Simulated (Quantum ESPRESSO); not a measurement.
# La2O3 (P-3m1) in Quantum ESPRESSO: notebook

One crystal, La2O3, is run at these levels: PBEsol, PBE; tasks: single point, equation of state.

Everything below comes from runs of Quantum ESPRESSO 7.5. Logs are shortened: lines on timing, memory, paths and dates and some standing lists are left out, and cuts for length are marked.

## Step 1: The crystal as given

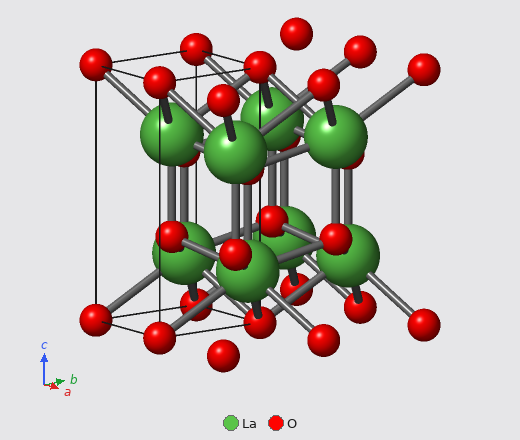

The structure, seen slightly off an axis (lanthanum green, oxygen red).

The cell is a database's computed one.

## Step 2: Single point, PBEsol, 15.38 Å³/atom

Contents of pw.in:

```
&CONTROL
  calculation = 'scf'
  prefix = 'pwscf'
  outdir = './tmp'
  pseudo_dir = './pseudo'
  tstress = .true.
  disk_io = 'nowf'
/
&SYSTEM
  ibrav = 0
  nat = 5
  ntyp = 2
  ecutwfc = 45
  ecutrho = 360
  nbnd = 28
  occupations = 'smearing'
  smearing = 'fd'
  degauss = 0.00367493
/
&ELECTRONS
  conv_thr = 1d-09
  electron_maxstep = 120
  mixing_beta = 0.5
/
ATOMIC_SPECIES
La   138.9055 la_pbesol_v1.uspp.F.UPF
O     15.9990 o_pbesol_v1.2.uspp.F.UPF
CELL_PARAMETERS angstrom
   3.8505354057    0.0000000000    0.0000000000
  -1.9252677029    3.3346614796    0.0000000000
   0.0000000000    0.0000000000    5.9871847653
ATOMIC_POSITIONS crystal
La     0.3333333333    0.6666666667    0.2462356800
La     0.6666666667    0.3333333333    0.7537643200
O      0.0000000000    0.0000000000    0.0000000000
O      0.3333333333    0.6666666667    0.6458906500
O      0.6666666667    0.3333333333    0.3541093500
K_POINTS automatic
8 8 5 0 0 0
```

Potentials or basis: GBRV 1.5 PBEsol.

Started as:

```bash
OMP_NUM_THREADS=1 mpirun -n 2 pw.x -nk 2 -in pw.in > pw.out
```

pw.out:

```text
This program is part of the open-source Quantum ESPRESSO suite
     for quantum simulation of materials; please cite
[... 13 lines left out ...]
     --------------------
     sticks:   dense  smooth     PW     G-vecs:    dense   smooth      PW
     Sum        1303     661    199                59775    21133    3429

     Using Slab Decomposition

     bravais-lattice index     =            0
     lattice parameter (alat)  =       7.2765  a.u.
     unit-cell volume          =     518.7906 (a.u.)^3
     number of atoms/cell      =            5
     number of atomic types    =            2
     number of electrons       =        40.00
     number of Kohn-Sham states=           28
     kinetic-energy cutoff     =      45.0000  Ry
     charge density cutoff     =     360.0000  Ry
     scf convergence threshold =      1.0E-09
     mixing beta               =       0.5000
     number of iterations used =            8  plain     mixing
     Exchange-correlation= SLA  PW   PSX  PSC
                           (   1   4  10   8   0   0   0)

     celldm(1)=   7.276457  celldm(2)=   0.000000  celldm(3)=   0.000000
     celldm(4)=   0.000000  celldm(5)=   0.000000  celldm(6)=   0.000000

     crystal axes: (cart. coord. in units of alat)
               a(1) = (   1.000000   0.000000   0.000000 )
               a(2) = (  -0.500000   0.866025   0.000000 )
               a(3) = (   0.000000   0.000000   1.554897 )

     reciprocal axes: (cart. coord. in units 2 pi/alat)
               b(1) = (  1.000000  0.577350 -0.000000 )
               b(2) = (  0.000000  1.154701  0.000000 )
               b(3) = (  0.000000 -0.000000  0.643130 )

     PseudoPot. # 1 for La read from file:
     la_pbesol_v1.uspp.F.UPF
     Pseudo is Ultrasoft + core correction, Zval = 11.0
     Generated by new atomic code, or converted to UPF format
     Using radial grid of  995 points,  8 beta functions with:
                l(1) =   0
                l(2) =   0
                l(3) =   1
                l(4) =   1
                l(5) =   2
                l(6) =   2
                l(7) =   3
                l(8) =   3
     Q(r) pseudized with  8 coefficients,  rinner =    1.700   1.700   1.700
                                                       1.700   1.700   1.700
                                                       1.700

     PseudoPot. # 2 for O  read from file:
     o_pbesol_v1.2.uspp.F.UPF
     Pseudo is Ultrasoft + core correction, Zval =  6.0
     Generated by new atomic code, or converted to UPF format
     Using radial grid of  737 points,  5 beta functions with:
                l(1) =   0
                l(2) =   0
                l(3) =   1
                l(4) =   1
                l(5) =   2
     Q(r) pseudized with  8 coefficients,  rinner =    0.900   0.900   0.900
                                                       0.900   0.900

     atomic species   valence    mass     pseudopotential
     La               11.00   138.90550     La( 1.00)
     O                 6.00    15.99900     O ( 1.00)

     12 Sym. Ops., with inversion, found

   Cartesian axes

     site n.     atom                  positions (alat units)
         1        La     tau(   1) = (  -0.0000000   0.5773503   0.3828710  )
         2        La     tau(   2) = (   0.5000000   0.2886751   1.1720256  )
         3        O      tau(   3) = (   0.0000000   0.0000000   0.0000000  )
         4        O      tau(   4) = (  -0.0000000   0.5773503   1.0042932  )
         5        O      tau(   5) = (   0.5000000   0.2886751   0.5506035  )

     number of k points=    40  Fermi-Dirac smearing, width (Ry)=  0.0037
                       cart. coord. in units 2pi/alat
        k(    1) = (   0.0000000   0.0000000   0.0000000), wk =   0.0062500
        k(    2) = (   0.0000000   0.0000000   0.1286259), wk =   0.0125000
        k(    3) = (   0.0000000   0.0000000   0.2572518), wk =   0.0125000
        k(    4) = (   0.0000000   0.1443376   0.0000000), wk =   0.0375000
        k(    5) = (   0.0000000   0.1443376   0.1286259), wk =   0.0375000
        k(    6) = (   0.0000000   0.1443376   0.2572518), wk =   0.0375000
[... 32 lines left out ...]
        k(   39) = (  -0.1250000   0.5051815  -0.1286259), wk =   0.0750000
        k(   40) = (  -0.1250000   0.5051815  -0.2572518), wk =   0.0750000

     Dense  grid:    59775 G-vectors     FFT dimensions: (  45,  45,  72)

     Smooth grid:    21133 G-vectors     FFT dimensions: (  32,  32,  50)

     Check: negative core charge=   -0.000002

     Initial potential from superposition of free atoms

     starting charge      39.9412, renormalised to      40.0000

     negative rho (up, down):  1.488E-01 0.000E+00
     Starting wfcs are   52 randomized atomic wfcs

     Self-consistent Calculation

     iteration #  1     ecut=    45.00 Ry     beta= 0.50
     Davidson diagonalization with overlap
     ethr =  1.00E-02,  avg # of iterations =  2.0

     negative rho (up, down):  1.464E-01 0.000E+00

     total energy              =    -301.21935251 Ry
     estimated scf accuracy    <       1.65281251 Ry

     iteration #  2     ecut=    45.00 Ry     beta= 0.50
     Davidson diagonalization with overlap
     ethr =  4.13E-03,  avg # of iterations =  4.0

     negative rho (up, down):  1.158E-01 0.000E+00

     total energy              =    -301.61467835 Ry
     estimated scf accuracy    <       1.45992301 Ry
[... 43 lines left out ...]
     total energy              =    -301.88792765 Ry
     estimated scf accuracy    <       0.00796386 Ry

     iteration #  8     ecut=    45.00 Ry     beta= 0.50
     Davidson diagonalization with overlap
     ethr =  1.90E-05,  avg # of iterations =  3.0

     negative rho (up, down):  1.059E-01 0.000E+00

     total energy              =    -301.88954090 Ry
     estimated scf accuracy    <       0.00002525 Ry

     iteration #  9     ecut=    45.00 Ry     beta= 0.50
     Davidson diagonalization with overlap
     c_bands:  1 eigenvalues not converged
     c_bands:  1 eigenvalues not converged
     ethr =  6.31E-08,  avg # of iterations = 11.9

     negative rho (up, down):  1.071E-01 0.000E+00

     total energy              =    -301.88967043 Ry
     estimated scf accuracy    <       0.00037712 Ry

     iteration # 10     ecut=    45.00 Ry     beta= 0.50
     Davidson diagonalization with overlap
     ethr =  6.31E-08,  avg # of iterations =  5.1

     negative rho (up, down):  1.074E-01 0.000E+00

     total energy              =    -301.88969660 Ry
     estimated scf accuracy    <       0.00002965 Ry

     iteration # 11     ecut=    45.00 Ry     beta= 0.50
     Davidson diagonalization with overlap
     ethr =  6.31E-08,  avg # of iterations =  2.2
[... 33 lines left out ...]
     iteration # 15     ecut=    45.00 Ry     beta= 0.50
     Davidson diagonalization with overlap
     ethr =  5.68E-10,  avg # of iterations =  2.0

     negative rho (up, down):  1.075E-01 0.000E+00

     total energy              =    -301.88969825 Ry
     estimated scf accuracy    <          4.0E-09 Ry

     iteration # 16     ecut=    45.00 Ry     beta= 0.50
     Davidson diagonalization with overlap
     ethr =  9.91E-12,  avg # of iterations =  4.5

     negative rho (up, down):  1.075E-01 0.000E+00

     End of self-consistent calculation

          k = 0.0000 0.0000 0.0000 (  2659 PWs)   bands (ev):

   -19.0308 -18.7026  -6.5066  -5.1147  -4.5972  -2.4183  -2.4183  -2.1226
    -2.1226  -1.9715  -1.2050   7.9654   7.9654   8.2308   8.2308   8.3868
     8.7832  10.1718  10.1718  10.4396  15.0573  15.3738  15.3738  16.1187
    16.5143  16.5143  16.5174  16.7546

          k = 0.0000 0.0000 0.1286 (  2640 PWs)   bands (ev):

   -19.0015 -18.7348  -6.4284  -5.1101  -4.7321  -2.3944  -2.3944  -2.1474
    -2.1474  -1.8941  -1.2050   7.8036   7.8036   8.0840   8.3759   8.3759
     9.1038  10.2157  10.2157  10.2192  15.1837  15.4589  15.4589  16.2726
    16.3443  16.5106  16.5107  16.8747

          k = 0.0000 0.0000 0.2573 (  2664 PWs)   bands (ev):

   -18.9253 -18.8159  -6.2742  -5.1380  -4.9321  -2.3393  -2.3393  -2.2042
    -2.2042  -1.7804  -1.2052   7.6533   7.6533   7.8527   8.4937   8.4937
     9.4222   9.8144  10.2952  10.2952  15.4881  15.5986  15.5986  16.0240
    16.5102  16.5104  16.6581  16.7088
[... 52 lines left out ...]
   -18.7817 -18.6479  -6.8436  -6.6596  -4.7206  -2.9856  -2.7723  -2.3665
    -2.2738  -0.8808  -0.5736   7.9763   8.4544   8.6891   9.1846   9.2810
     9.4117  10.0217  10.2435  10.2679  14.9707  15.4972  16.1927  16.2030
    16.3733  16.4863  16.5755  16.5792

          k = 0.0000 0.4330 0.2573 (  2653 PWs)   bands (ev):

   -18.7441 -18.6859  -6.9472  -6.6448  -4.6138  -2.7587  -2.6454  -2.5053
    -2.3802  -1.1272  -0.3966   7.6621   8.1958   8.8754   9.1474   9.2274
     9.3596  10.0688  10.1392  10.5417  15.3134  15.4415  16.0809  16.1595
    16.4458  16.4633  16.5735  16.5790

          k = 0.0000-0.5774 0.0000 (  2634 PWs)   bands (ev):

   -18.7409 -18.6345  -6.8516  -6.8492  -4.8169  -3.1736  -2.8851  -2.3391
    -2.1930  -0.6954  -0.5899   8.2480   8.4089   8.5113   9.2492   9.8357
     9.8745   9.9315  10.2613  10.2958  14.5348  15.6199  16.2100  16.2767
    16.4079  16.4636  16.5076  16.5731

          k = 0.0000-0.5774 0.1286 (  2658 PWs)   bands (ev):

   -18.7310 -18.6441  -6.9884  -6.7788  -4.7630  -2.9804  -2.8373  -2.3956
    -2.2784  -0.9550  -0.3799   7.8345   8.4589   8.5505   9.3866   9.7300
     9.7848   9.9914  10.2716  10.3661  14.7251  15.6113  16.2088  16.2783
    16.4178  16.4261  16.5145  16.5496

          k = 0.0000-0.5774 0.2573 (  2640 PWs)   bands (ev):

   -18.7063 -18.6683  -7.0892  -6.7854  -4.6568  -2.7093  -2.6133  -2.5376
    -2.4264  -1.2594  -0.2188   7.4193   8.2574   8.9099   9.4221   9.5572
     9.6664   9.8775  10.2833  10.6097  15.1152  15.4974  16.1269  16.3153
    16.3732  16.4546  16.5186  16.5411

          k = 0.1250 0.2165 0.0000 (  2626 PWs)   bands (ev):

   -18.9308 -18.6638  -6.5358  -5.8818  -5.1014  -2.6582  -2.2473  -2.1185
    -1.9737  -1.7920  -0.9180   7.8938   8.3597   8.5409   8.5543   8.6299
     9.5586   9.7983   9.9987  10.4346  15.0634  15.4417  15.8175  16.2789
    16.4479  16.4618  16.6589  16.7074

          k = 0.1250 0.2165 0.1286 (  2637 PWs)   bands (ev):

   -18.9067 -18.6896  -6.5441  -5.9129  -5.0168  -2.6364  -2.3255  -2.2000
    -2.0625  -1.6071  -0.8939   7.9014   8.1974   8.4385   8.5203   8.8254
     9.1719   9.9589  10.2280  10.3616  15.0810  15.5409  15.9105  16.2041
    16.4616  16.4892  16.5484  16.7097
[... 122 lines left out ...]
   -18.7803 -18.6495  -6.8694  -6.5457  -5.0223  -2.7869  -2.5592  -2.3488
    -2.2062  -1.2822  -0.4526   7.8435   8.3768   8.3973   9.0263   9.5767
     9.6877  10.1795  10.2250  10.3997  14.6789  15.8007  16.0798  16.2403
    16.3697  16.4819  16.5978  16.6016

          k = 0.0000 0.4330-0.2573 (  2653 PWs)   bands (ev):

   -18.7419 -18.6882  -6.9479  -6.6003  -4.7965  -2.6697  -2.4792  -2.4273
    -2.3507  -1.3909  -0.3554   7.5895   8.2026   8.5753   9.0364   9.3820
     9.6235  10.0900  10.2933  10.5309  15.0469  15.6989  16.0254  16.1639
    16.4210  16.4754  16.5687  16.5873

          k =-0.1250 0.3608-0.1286 (  2648 PWs)   bands (ev):

   -18.8120 -18.6561  -6.7535  -6.4023  -5.1213  -2.8587  -2.4970  -2.3060
    -2.0062  -1.3695  -0.5482   7.9698   8.4564   8.5026   8.6951   9.2771
     9.4739  10.1366  10.2125  10.4154  14.8183  15.6865  15.9972  16.2005
    16.4401  16.4962  16.5844  16.6456

          k =-0.1250 0.3608-0.2573 (  2642 PWs)   bands (ev):

   -18.7667 -18.7023  -6.8100  -6.4790  -4.8929  -2.7273  -2.6435  -2.4105
    -2.0354  -1.2216  -0.5928   7.9024   8.2059   8.5063   8.6335   9.0704
     9.6105   9.9861  10.3551  10.5267  15.1514  15.7312  15.8208  16.2114
    16.4146  16.5014  16.5649  16.6509

          k =-0.1250 0.5052-0.1286 (  2647 PWs)   bands (ev):

   -18.7316 -18.6438  -6.9453  -6.7260  -5.0189  -2.9511  -2.6353  -2.5746
    -2.1303  -0.9788  -0.3743   7.9518   8.5099   8.6203   9.0911   9.5732
     9.9457  10.0906  10.2235  10.3185  14.7081  15.6158  16.0718  16.2251
    16.3895  16.4768  16.5520  16.5655

          k =-0.1250 0.5052-0.2573 (  2650 PWs)   bands (ev):

   -18.7058 -18.6690  -7.0240  -6.7666  -4.8931  -2.8270  -2.6389  -2.4285
    -2.2144  -1.1327  -0.3555   7.5987   8.3231   8.7414   9.1871   9.4654
     9.6314  10.0853  10.3668  10.5775  15.0741  15.5216  16.0291  16.2302
    16.4059  16.4665  16.5327  16.5721

     the Fermi energy is    12.7615 ev

!    total energy              =    -301.88969825 Ry
     estimated scf accuracy    <          4.0E-10 Ry
     smearing contrib. (-TS)   =      -0.00000000 Ry
     internal energy E=F+TS    =    -301.88969825 Ry

     The total energy is F=E-TS. E is the sum of the following terms:
     one-electron contribution =     -19.75283079 Ry
     hartree contribution      =      37.71389476 Ry
     xc contribution           =    -119.93683316 Ry
     ewald contribution        =    -199.91392906 Ry

     convergence has been achieved in  16 iterations

     Computing stress (Cartesian axis) and pressure

     negative rho (up, down):  1.075E-01 0.000E+00
          total   stress  (Ry/bohr**3)                   (kbar)     P=       65.17
   0.00048965   0.00000000   0.00000000           72.03        0.00        0.00
   0.00000000   0.00048965   0.00000000            0.00       72.03        0.00
   0.00000000   0.00000000   0.00034976            0.00        0.00       51.45

=------------------------------------------------------------------------------=
   JOB DONE.
=------------------------------------------------------------------------------=
```

Wall time 1.9 min (2 MPI ranks of Intel Xeon Platinum 8259CL at 2.50GHz (Skylake/Cascade Lake), shared host); peak memory 0.74 GiB.

Results:

| Property | Result |
| --- | --- |
| Free energy | -4107.4186 eV |
| Pressure | 6.5 GPa |
| Band gap on the k mesh | 3.85 eV, indirect (least direct gap 3.95 eV) |

Caveat: spin-orbit coupling is left out, which moves the levels of the heavy elements; an odd mesh through Γ misses points on the zone boundary, where band edges often lie.

## Step 3: Single point, PBEsol, 15.70 Å³/atom

pw.in: that of step 2 with these lines changed.

```diff
@@ -28,5 +28,5 @@
 CELL_PARAMETERS angstrom
-   3.8505354057    0.0000000000    0.0000000000
-  -1.9252677029    3.3346614796    0.0000000000
-   0.0000000000    0.0000000000    5.9871847653
+   3.8776527457    0.0000000000    0.0000000000
+  -1.9388263728    3.3581457848    0.0000000000
+   0.0000000000    0.0000000000    6.0293494275
 ATOMIC_POSITIONS crystal
```

Potentials or basis: GBRV 1.5 PBEsol.

Started as:

```bash
OMP_NUM_THREADS=1 mpirun -n 2 pw.x -nk 2 -in pw.in > pw.out
```

It took 2.1 min on 2 MPI ranks of Intel Xeon Platinum 8259CL at 2.50GHz (Skylake/Cascade Lake), shared host; peak memory 0.76 GiB.

Results (log left out):

```yaml
Free_energy: -4107.4682 eV
Pressure: 3.1 GPa
Band_gap_on_the_k_mesh: 3.86 eV, indirect (least direct gap 3.97 eV)
```

Caveat: spin-orbit coupling is left out, which moves the levels of the heavy elements; an odd mesh through Γ misses points on the zone boundary, where band edges often lie.

## Step 4: Single point, PBEsol, 16.03 Å³/atom

pw.in: that of step 3 with these lines changed.

```diff
@@ -28,5 +28,5 @@
 CELL_PARAMETERS angstrom
-   3.8776527457    0.0000000000    0.0000000000
-  -1.9388263728    3.3581457848    0.0000000000
-   0.0000000000    0.0000000000    6.0293494275
+   3.9043960235    0.0000000000    0.0000000000
+  -1.9521980118    3.3813061428    0.0000000000
+   0.0000000000    0.0000000000    6.0709324617
 ATOMIC_POSITIONS crystal
```

Started as:

```bash
OMP_NUM_THREADS=1 mpirun -n 2 pw.x -nk 2 -in pw.in > pw.out
```

It took 2.1 min on 2 MPI ranks of Intel Xeon Platinum 8259CL at 2.50GHz (Skylake/Cascade Lake), shared host; peak memory 0.78 GiB.

Results (log left out):

```yaml
Free_energy: -4107.4847 eV
Pressure: 0.0 GPa
Band_gap_on_the_k_mesh: 3.86 eV, indirect (least direct gap 3.98 eV)
```

Caveat: spin-orbit coupling is left out, which moves the levels of the heavy elements; an odd mesh through Γ misses points on the zone boundary, where band edges often lie.

## Step 5: Single point, PBEsol, 16.36 Å³/atom

pw.in: that of step 4 with these lines changed.

```diff
@@ -28,5 +28,5 @@
 CELL_PARAMETERS angstrom
-   3.9043960235    0.0000000000    0.0000000000
-  -1.9521980118    3.3813061428    0.0000000000
-   0.0000000000    0.0000000000    6.0709324617
+   3.9307778780    0.0000000000    0.0000000000
+  -1.9653889390    3.4041534990    0.0000000000
+   0.0000000000    0.0000000000    6.1119535200
 ATOMIC_POSITIONS crystal
```

Started as:

```bash
OMP_NUM_THREADS=1 mpirun -n 2 pw.x -nk 2 -in pw.in > pw.out
```

Wall time 2.4 min (2 MPI ranks of Intel Xeon Platinum 8259CL at 2.50GHz (Skylake/Cascade Lake), shared host); peak memory 0.78 GiB.

Results (log left out):

* Free energy: -4107.4716 eV
* Pressure: -2.7 GPa
* Band gap on the k mesh: 3.85 eV, indirect (least direct gap 3.99 eV)

Caveat: spin-orbit coupling is left out, which moves the levels of the heavy elements; an odd mesh through Γ misses points on the zone boundary, where band edges often lie.

## Step 6: Single point, PBEsol, 16.68 Å³/atom

pw.in: that of step 5 with these lines changed.

```diff
@@ -28,5 +28,5 @@
 CELL_PARAMETERS angstrom
-   3.9307778780    0.0000000000    0.0000000000
-  -1.9653889390    3.4041534990    0.0000000000
-   0.0000000000    0.0000000000    6.1119535200
+   3.9568102782    0.0000000000    0.0000000000
+  -1.9784051391    3.4266982189    0.0000000000
+   0.0000000000    0.0000000000    6.1524312130
 ATOMIC_POSITIONS crystal
```

Potentials or basis: GBRV 1.5 PBEsol.

Started as:

```bash
OMP_NUM_THREADS=1 mpirun -n 2 pw.x -nk 2 -in pw.in > pw.out
```

Run time: 2.1 min. Hardware: 2 MPI ranks of Intel Xeon Platinum 8259CL at 2.50GHz (Skylake/Cascade Lake), shared host; peak memory 0.8 GiB.

It converged, with:

```yaml
Free_energy: -4107.4319 eV
Pressure: -5.2 GPa
Band_gap_on_the_k_mesh: 3.83 eV, indirect (least direct gap 3.99 eV)
```

Caveat: spin-orbit coupling is left out, which moves the levels of the heavy elements; an odd mesh through Γ misses points on the zone boundary, where band edges often lie.

## Step 7: Single point, PBEsol, 17.01 Å³/atom

pw.in: that of step 6 with these lines changed.

```diff
@@ -28,5 +28,5 @@
 CELL_PARAMETERS angstrom
-   3.9568102782    0.0000000000    0.0000000000
-  -1.9784051391    3.4266982189    0.0000000000
-   0.0000000000    0.0000000000    6.1524312130
+   3.9825045714    0.0000000000    0.0000000000
+  -1.9912522857    3.4489501296    0.0000000000
+   0.0000000000    0.0000000000    6.1923831845
 ATOMIC_POSITIONS crystal
```

Started as:

```bash
OMP_NUM_THREADS=1 mpirun -n 2 pw.x -nk 2 -in pw.in > pw.out
```

Run time: 2.6 min. Hardware: 2 MPI ranks of Intel Xeon Platinum 8259CL at 2.50GHz (Skylake/Cascade Lake), shared host; peak memory 0.8 GiB.

The run converged. Its results:

```yaml
Free_energy: -4107.3683 eV
Pressure: -7.4 GPa
Band_gap_on_the_k_mesh: 3.80 eV, indirect (least direct gap 3.99 eV)
```

Caveat: spin-orbit coupling is left out, which moves the levels of the heavy elements; an odd mesh through Γ misses points on the zone boundary, where band edges often lie.

(Continued in part 2 of 2.)
